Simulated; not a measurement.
**A series of single points on LaNiO$_{3}$**

System: LaNiO$_{3}$ (10 atoms in the cell).
Method: Kohn-Sham DFT of a periodic cell, PBE, built-in PAW, spin-polarised.

The 5 runs differ only in the geometry, by an even scaling of the cell at fixed fractional positions. The structure derives from an entry of the Crystallography Open Database.

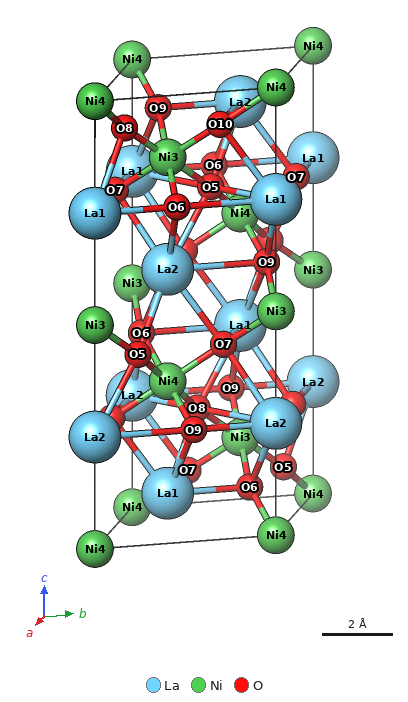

Figure 1. The structure of run 3 (ball-and-stick view of the cell 3 times as large as that of the calculation, set on its symmetry axes, seen slightly off an axis; atoms are numbered from 1 in the order of the input).

## Input of run 3
```yaml
crystal:
  lattice:
    - [2.7448588044, 1.5847449696, 4.3976661853]
    - [-2.7448588044, 1.5847449696, 4.3976661853]
    - [0.0, -3.1694899393, 4.3976661853]
  atoms:
    - { symbol: La, position: [0.75, 0.75, 0.75] }
    - { symbol: La, position: [0.25, 0.25, 0.25] }
    - { symbol: Ni, position: [0.5, 0.5, 0.5], spin: 1.0 }
    - { symbol: Ni, position: [0.0, 0.0, 0.0], spin: 1.0 }
    - { symbol: O, position: [0.2967, 0.75, 0.2033] }
    - { symbol: O, position: [0.75, 0.2033, 0.2967] }
    - { symbol: O, position: [0.2033, 0.2967, 0.75] }
    - { symbol: O, position: [0.7033, 0.25, 0.7967] }
    - { symbol: O, position: [0.25, 0.7967, 0.7033] }
    - { symbol: O, position: [0.7967, 0.7033, 0.25] }
hamiltonian:
  xc: pbe
  pseudopotentials: { kind: paw }
magnetization:
  spin_polarized: true
kpoints:
  mp_grid: { grid: [6, 6, 6] }
scf:
  occupations: { method: fermi_dirac, width: 0.05 }
output:
  forces: true
  stress: true
  eigenvalues: true
  write_density: true
  write_potential: true
  elf: true
  volumetric_format: npy
```

Command:
```bash
dft run input.yaml --threads 4 --pin off --max-ram 11264MiB --backend cpu --events-out ev --progress --plain --runs-dir out
```

Lattice vectors (Å) and fractional positions of run 3:
```
   2.744859    1.584745    4.397666
  -2.744859    1.584745    4.397666
   0.000000   -3.169490    4.397666
La  0.750000  0.750000  0.750000
La  0.250000  0.250000  0.250000
Ni  0.500000  0.500000  0.500000
Ni  0.000000  0.000000  0.000000
O   0.296700  0.750000  0.203300
O   0.750000  0.203300  0.296700
O   0.203300  0.296700  0.750000
O   0.703300  0.250000  0.796700
O   0.250000  0.796700  0.703300
O   0.796700  0.703300  0.250000
```

Run 4 differs from it as follows:
```diff
-    - [2.7448588044, 1.5847449696, 4.3976661853]
-    - [-2.7448588044, 1.5847449696, 4.3976661853]
-    - [0.0, -3.1694899393, 4.3976661853]
+    - [2.7626830623, 1.5950358097, 4.4262232594]
+    - [-2.7626830623, 1.5950358097, 4.4262232594]
+    - [0.0, -3.1900716195, 4.4262232594]
```

## Results, with one run withheld

```tsv
run	volume per atom (Å³)	free energy per atom, from the lowest run given (meV)	pressure (GPa)
1	10.577	38.86	16.26
2	11.253	0.93	2.51
3	11.478	0.00	−1.16
4	11.703	?	?
5	11.928	12.34	−7.39
```

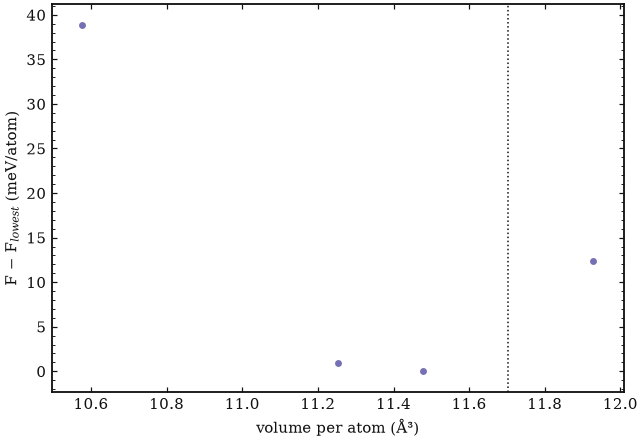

Figure 2. Free energy per atom of the runs given; the dotted line marks run 4.

Estimate the energy of run 4 from the others.

A quadratic polynomial in V^(−2/3) (the Birch–Murnaghan form), fitted to the 4 runs given, misses them by at most 0.02 meV per atom. With x = V^(−2/3) − 0.19869 Å⁻², it reads F = 0.41617 + 1015.9 x + 3.765e+05 x² (meV per atom). At run 4 it gives 3.93 meV per atom, and the run itself gives 3.97. The slope of the fit gives a pressure −dF/dV of −4.45 GPa there, and the run prints −4.44 GPa. The fit has its minimum at 11.407 Å³ per atom, where V d²F/dV² gives 183 GPa. Cell shape and fractional positions are held, so this is the stiffness under even scaling; the relaxed bulk modulus wasn't computed.

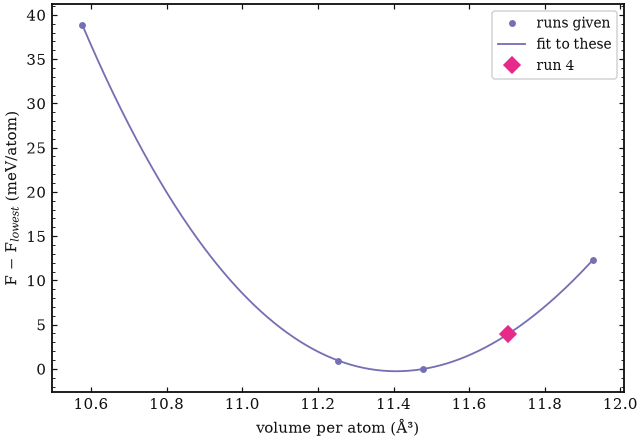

Figure 3. The fit and the withheld run.

## Output, shortened to warnings, some set-up lines, iterations and results (run 4)
```
Basis set: ecut = 420 eV, 2253 PW (Γ), exchange–correlation on 80×80×80 points (8 copies of the dense FFT grid, shifted against one another)
Symmetry: 12 space group operations
k-points: 32 of 216
Initial density: superposition of atomic densities (chi_scale 0.1, normalization cell, long waves kept (reshape's long-wave potential 0.00 eV rms))
[...]
SCF iter   1: F=—  HF=-27589.188254 eV  |F-HF|=—  |Δ(HF+E_count)|=         —  Δρ=8.12e-2 (↑4.38e-2 ↓8.12e-2)  dr2=7.88e0  dr2_m=1.58e0  M=0.692 μB ∫|m|=0.735 μB  β_m=0.30  …
SCF iter   2: F=—  HF=-27589.974592 eV  |F-HF|=—  |Δ(HF+E_count)|=   7.86e-1  Δρ=3.99e-2 (↑2.96e-2 ↓3.99e-2)  dr2=1.52e0  dr2_m=5.10e-1  M=0.892 μB ∫|m|=0.919 μB  β_m=0.42  …
SCF iter   3: F=—  HF=-27590.477551 eV  |F-HF|=—  |Δ(HF+E_count)|=   5.03e-1  Δρ=2.68e-2 (↑1.30e-2 ↓2.68e-2)  dr2=7.50e-1  dr2_m=1.78e-1  M=0.816 μB ∫|m|=0.844 μB  β_m=0.49  …
SCF iter   4: F=—  HF=-27590.819006 eV  |F-HF|=—  |Δ(HF+E_count)|=   3.41e-1  Δρ=4.37e-3 (↑4.37e-3 ↓3.67e-3)  dr2=4.45e-2  dr2_m=4.43e-3  M=0.829 μB ∫|m|=0.857 μB  β_m=0.55  …
SCF iter   5: F=—  HF=-27590.825884 eV  |F-HF|=—  |Δ(HF+E_count)|=   6.88e-3  Δρ=2.71e-3 (↑1.78e-3 ↓2.71e-3)  dr2=1.55e-2  dr2_m=1.15e-3  M=0.798 μB ∫|m|=0.825 μB  β_m=0.77  …
SCF iter   6: F=—  HF=-27590.829301 eV  |F-HF|=—  |Δ(HF+E_count)|=   3.42e-3  Δρ=1.20e-3 (↑1.20e-3 ↓1.12e-3)  dr2=3.84e-3  dr2_m=4.61e-6  M=0.787 μB ∫|m|=0.813 μB  β_m=0.89  …
SCF iter   7: F=—  HF=-27590.829850 eV  |F-HF|=—  |Δ(HF+E_count)|=   5.49e-4  Δρ=1.48e-4 (↑1.20e-4 ↓1.48e-4)  dr2=6.70e-5  dr2_m=9.24e-7  M=0.779 μB ∫|m|=0.805 μB  β_m=0.86  …
SCF iter   8: F=—  HF=-27590.829873 eV  |F-HF|=—  |Δ(HF+E_count)|=   2.33e-5  Δρ=1.41e-4 (↑5.68e-5 ↓1.41e-4)  dr2=2.70e-5  dr2_m=2.97e-6  M=0.776 μB ∫|m|=0.802 μB  β_m=0.93  …
SCF iter   9: F=—  HF=-27590.829876 eV  |F-HF|=—  |Δ(HF+E_count)|=   3.56e-6  Δρ=8.85e-5 (↑2.72e-5 ↓8.85e-5)  dr2=9.34e-6  dr2_m=1.31e-6  M=0.775 μB ∫|m|=0.800 μB  β_m=0.97  …
SCF iter  10: F=—  HF=-27590.829875 eV  |F-HF|=—  |Δ(HF+E_count)|=   1.18e-6  Δρ=2.25e-5 (↑7.89e-6 ↓2.25e-5)  dr2=5.12e-7  dr2_m=1.29e-7  M=0.775 μB ∫|m|=0.800 μB  β_m=0.98  …
SCF iter  11: F=—  HF=-27590.829875 eV  |F-HF|=—  |Δ(HF+E_count)|=   9.17e-8  Δρ=3.88e-6 (↑2.17e-6 ↓3.88e-6)  dr2=2.12e-8  dr2_m=2.43e-9  M=0.775 μB ∫|m|=0.800 μB  β_m=0.89  …
SCF iter  12: F=-27590.829875 eV  HF=-27590.829875 eV  |F-HF|=2.40e-9  |Δ(HF+E_count)|=   4.48e-9  Δρ=1.73e-6 (↑8.33e-7 ↓1.73e-6)  dr2=4.04e-9  dr2_m=5.64e-10  M=0.775 μB …
SCF 1 converged in 12 iterations: F = -27590.829875 eV  dr2 = 4.04e-9
SCF converged after 12 iterations
Magnetization: 0.7747 μB (47.3874 up, 46.6126 down)
Absolute magnetization: 0.7993 μB (∫|ρ↑−ρ↓|, with the PAW one-centre terms)
Spin contamination: 0.0156 ħ² per cell (⟨S²⟩ above its minimum at these occupations)
Per-site moments (μB) at R_I (Å): [(0.0004172422192003142, 1.033167491525317), (0.00041724221920025876, 1.0331674915253173), (0.3255079108446849, 0.8078248659527558), (0.32550791084468467, 0.8078248659527558), (0.01435552238766184, 0.8078248659527558), (0.014355522387662047, 0.8078248659527558), …
Free energy (F): -27590.829875 eV
Harris-Foulkes:  -27590.829875 eV  (|F-HF|=2.40e-9)
Internal energy: -27590.805439 eV  (E = F + TS)
E sigma→0 (E₀):  -27590.817657 eV
Entropy (-TS):   -0.024436 eV (-2.444 meV/atom)
Fermi energy:    12.573256 eV
--- Per-component energies (eV) ---
  E_band       = -660.616350
  E_kinetic    = 1983.865469
  E_local      = -11682.697611  (includes V_loc(G=0)·N_el)
  E_nonlocal   = 1749.206441
  E_hartree    = 4871.893018
  E_xc         = -890.096451
  E_vxc        = -1077.714940  (∫ρ·V_xc dr)
  E_paw        = -15032.916151  (= ΣΔE_a)
  E_vpaw       = -1377.073097  (= ΣTr[D̂ρ^β])
  E_aug_tail   = 0.015177  (compensation charges beyond the density's cutoff)
  E_ewald      = -8590.075331
  E_smearing   = -0.024436  (= −TS)
  E_closure    = 0.000000  (closes the sum)
  Σ components = -27590.829875   (vs F -27590.829875, Δ=0.00e0)
--- Forces (eV/Å), atoms counted from 1 ---
  atom   1  La     0.00000000    -0.00000000     0.00000000
  atom   2  La    -0.00000000    -0.00000000    -0.00000000
  atom   3  Ni     0.00000000     0.00000000    -0.00000000
  atom   4  Ni    -0.00000000    -0.00000000    -0.00000000
  atom   5  O      0.09394864     0.16272382     0.00000000
  atom   6  O      0.09394864    -0.16272382    -0.00000000
  atom   7  O     -0.18789729    -0.00000000     0.00000000
  atom   8  O     -0.09394864    -0.16272382    -0.00000000
  atom   9  O     -0.09394864     0.16272382     0.00000000
  atom  10  O      0.18789729     0.00000000     0.00000000
  max |Σ_I F_I| component: 3.01e-17 eV/Å
--- Stress (GPa, compression-positive) ---
       -4.520700      -0.000000      -0.000000
       -0.000000      -4.520700      -0.000000
       -0.000000      -0.000000      -4.283650
  P = ⅓ Tr σ = -4.4417 GPa (-44.417 kbar)
```

Timing: 5 timed runs behind this (PBE single point; inputs of 10 atoms) took 15 to 16 s of wall time each (median 16 s), on 4 threads of Arm Neoverse V1. The hosts were shared with other jobs. The program was a development build.
